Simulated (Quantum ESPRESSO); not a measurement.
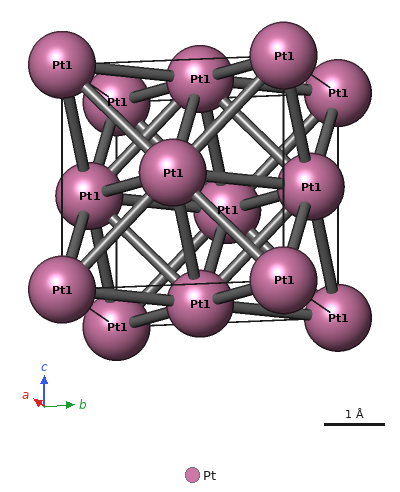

*The structure as given in the input (ball-and-stick view of the cell 4 times as large as that of the calculation, set on its symmetry axes, seen at an oblique angle; atoms are numbered from 1 in the order of the input).*

## Single-point calculation, with input and output: Pt

The run: single-point calculation of Pt (Fm-3m, 1 atom in the cell). Method and program: Kohn-Sham DFT of a periodic cell, r2SCAN, SG15 PBE 1.2, no spin polarisation (Quantum ESPRESSO 7.5).

The structure derives from an entry of the Crystallography Open Database. The volume is scaled by 0.94.

Output
```
This program is part of the open-source Quantum ESPRESSO suite
     for quantum simulation of materials; please cite
         "P. Giannozzi et al., J. Phys.:Condens. Matter 21 395502 (2009);
         "P. Giannozzi et al., J. Phys.:Condens. Matter 29 465901 (2017);
         "P. Giannozzi et al., J. Chem. Phys. 152 154105 (2020);
          URL
     in publications or presentations arising from this work. More details at

     IMPORTANT: XC functional enforced from input :
     Exchange-correlation= R2SCAN
                           (   0   0   0   0   0 497 498)
     Any further DFT definition will be discarded
     Please, verify this is what you really want

     K-points division:     npool     =       2
     Subspace diagonalization in iterative solution of the eigenvalue problem:
     a serial algorithm will be used

     G-vector sticks info
     --------------------
     sticks:   dense  smooth     PW     G-vecs:    dense   smooth      PW
     Sum         511     511    163                 7631     7631    1459

     Using Slab Decomposition

     bravais-lattice index     =            0
     lattice parameter (alat)  =       5.1335  a.u.
     unit-cell volume          =      95.6579 (a.u.)^3
     number of atoms/cell      =            1
     number of atomic types    =            1
     number of electrons       =        18.00
     number of Kohn-Sham states=           15
     kinetic-energy cutoff     =      70.0000  Ry
     charge density cutoff     =     280.0000  Ry
     scf convergence threshold =      1.0E-08
     mixing beta               =       0.5000
     number of iterations used =            8  plain     mixing
     Exchange-correlation= R2SCAN
                           (   0   0   0   0   0 497 498)

     celldm(1)=   5.133481  celldm(2)=   0.000000  celldm(3)=   0.000000
     celldm(4)=   0.000000  celldm(5)=   0.000000  celldm(6)=   0.000000

     crystal axes: (cart. coord. in units of alat)
               a(1) = (   0.000000   0.707107   0.707107 )
               a(2) = (   0.707107   0.000000   0.707107 )
               a(3) = (   0.707107   0.707107   0.000000 )

     reciprocal axes: (cart. coord. in units 2 pi/alat)
               b(1) = ( -0.707107  0.707107  0.707107 )
               b(2) = (  0.707107 -0.707107  0.707107 )
               b(3) = (  0.707107  0.707107 -0.707107 )

     PseudoPot. # 1 for Pt read from file:
     Pt_ONCV_PBE-1.2.upf
     Pseudo is Norm-conserving, Zval = 18.0
     Generated using ONCVPSP code by D. R. Hamann
     Using radial grid of  602 points,  8 beta functions with:
                l(1) =   0
                l(2) =   0
                l(3) =   1
                l(4) =   1
                l(5) =   2
                l(6) =   2
                l(7) =   3
                l(8) =   3

     atomic species   valence    mass     pseudopotential
     Pt               18.00   195.08400     Pt( 1.00)

     No symmetry found

   Cartesian axes

     site n.     atom                  positions (alat units)
         1        Pt     tau(   1) = (   0.0000000   0.0000000   0.0000000  )

     number of k points=   365  Fermi-Dirac smearing, width (Ry)=  0.0037

     Number of k-points >= 100: set verbosity='high' to print them.

     Dense  grid:     7631 G-vectors     FFT dimensions: (  32,  32,  32)

     WARNING: libxc functional with ID  497 depends
      on external parameters: check the user_guide of
      QE if you need to modify them or to check their
      default values.

     WARNING: libxc functional with ID  498 depends
      on external parameters: check the user_guide of
      QE if you need to modify them or to check their
      default values.

     Initial potential from superposition of free atoms

     starting charge      17.9731, renormalised to      18.0000
     Starting wfcs are random

     Self-consistent Calculation

     iteration #  1     ecut=    70.00 Ry     beta= 0.50
     Davidson diagonalization with overlap
     ethr =  1.00E-02,  avg # of iterations =  7.8

     total energy              =    -242.56476899 Ry
     estimated scf accuracy    <      11.51779736 Ry

     iteration #  2     ecut=    70.00 Ry     beta= 0.50
     Davidson diagonalization with overlap
     ethr =  1.00E-02,  avg # of iterations =  1.0

     total energy              =    -242.60153751 Ry
     estimated scf accuracy    <       2.77438500 Ry

     iteration #  3     ecut=    70.00 Ry     beta= 0.50
     Davidson diagonalization with overlap
     ethr =  1.00E-02,  avg # of iterations =  1.0

     total energy              =    -242.60253556 Ry
     estimated scf accuracy    <       0.00376196 Ry

     iteration #  4     ecut=    70.00 Ry     beta= 0.50
     Davidson diagonalization with overlap
     ethr =  2.09E-05,  avg # of iterations =  4.0

     total energy              =    -242.60263126 Ry
     estimated scf accuracy    <       0.00020001 Ry

     iteration #  5     ecut=    70.00 Ry     beta= 0.50
     Davidson diagonalization with overlap
     ethr =  1.11E-06,  avg # of iterations =  2.8

     total energy              =    -242.60264496 Ry
     estimated scf accuracy    <       0.00000390 Ry

     iteration #  6     ecut=    70.00 Ry     beta= 0.50
     Davidson diagonalization with overlap
     ethr =  2.17E-08,  avg # of iterations =  2.3

     total energy              =    -242.60264591 Ry
     estimated scf accuracy    <       0.00000024 Ry

     iteration #  7     ecut=    70.00 Ry     beta= 0.50
     Davidson diagonalization with overlap
     ethr =  1.34E-09,  avg # of iterations =  2.0

     total energy              =    -242.60264595 Ry
     estimated scf accuracy    <       0.00000002 Ry

     iteration #  8     ecut=    70.00 Ry     beta= 0.50
     Davidson diagonalization with overlap
     ethr =  1.01E-10,  avg # of iterations =  1.8

     End of self-consistent calculation

     Number of k-points >= 100: set verbosity='high' to print the bands.

     the Fermi energy is    25.2074 ev

!    total energy              =    -242.60264595 Ry
     estimated scf accuracy    <          5.1E-09 Ry
     smearing contrib. (-TS)   =      -0.00069658 Ry
     internal energy E=F+TS    =    -242.60194937 Ry

     The total energy is F=E-TS. E is the sum of the following terms:
     one-electron contribution =     -52.52393457 Ry
     hartree contribution      =      37.87549803 Ry
     xc contribution           =     -23.33526639 Ry
     ewald contribution        =    -204.61824644 Ry

     convergence has been achieved in   8 iterations

     Forces acting on atoms (cartesian axes, Ry/au):

     atom    1 type  1   force =     0.00000000    0.00000000    0.00000000

     Total force =     0.000000     Total SCF correction =     0.000013

     Computing stress (Cartesian axis) and pressure

          total   stress  (Ry/bohr**3)                   (kbar)     P=      252.14
   0.00171402   0.00000002   0.00000000          252.14        0.00        0.00
   0.00000002   0.00171400   0.00000001            0.00      252.14        0.00
   0.00000000   0.00000001   0.00171400            0.00        0.00      252.14

=------------------------------------------------------------------------------=
   JOB DONE.
=------------------------------------------------------------------------------=
```

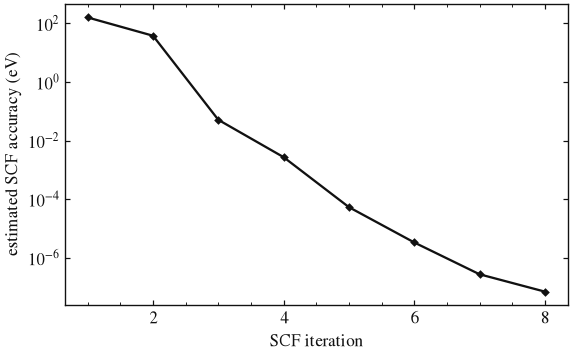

*Convergence of the self-consistent field: estimated SCF accuracy against the iteration.*

The field takes 8 iterations in all.

The run was set up as follows.

Input file
```
&CONTROL
  calculation = 'scf'
  prefix = 'pwscf'
  outdir = './tmp'
  pseudo_dir = './pseudo'
  tprnfor = .true.
  tstress = .true.
  disk_io = 'nowf'
/
&SYSTEM
  ibrav = 0
  nat = 1
  ntyp = 1
  ecutwfc = 70
  nbnd = 15
  input_dft = 'r2scan'
  occupations = 'smearing'
  smearing = 'fd'
  degauss = 0.00367493
  nosym = .true.
  nr1 = 32
  nr2 = 32
  nr3 = 32
/
&ELECTRONS
  conv_thr = 1d-08
  electron_maxstep = 120
  mixing_beta = 0.5
/
ATOMIC_SPECIES
Pt   195.0840 Pt_ONCV_PBE-1.2.upf
CELL_PARAMETERS angstrom
   0.0000000000    1.9208704006    1.9208704006
   1.9208704006    0.0000000000    1.9208704006
   1.9208704006    1.9208704006    0.0000000000
ATOMIC_POSITIONS crystal
Pt     0.0000000000    0.0000000000    0.0000000000
K_POINTS automatic
9 9 9 0 0 0
```

Run as:
```bash
OMP_NUM_THREADS=1 mpirun -n 2 pw.x -nk 2 -in pw.in > pw.out
```

Results in brief

| quantity | value |
| --- | --- |
| outcome | converged |
| space group (tolerance 0.01 Å) | Fm-3m (225) |
| electrons treated | 18 |
| free energy | −3300.7772 eV |
| Fermi energy | 25.207 eV |
| gap on the k-point mesh | none (metallic) |
| pressure | 25.21 GPa |
| largest force (length of the vector) | under 0.001 eV/Å |
| hardware | 2 threads of Arm Neoverse V2, 24 GiB of memory available, shared host |
| wall time | 79 s (CPU time 2.6 min) |
| peak memory | 0.18 GiB |

Notes

Further notes kept with the run: potentials made for another functional. Points of doubt noted for this run: coarse mesh; potentials made for another functional. Spin–orbit coupling is left out, which matters for Pt. The cell is under a pressure of 25 GPa at this level, so it is not at its volume of zero pressure.
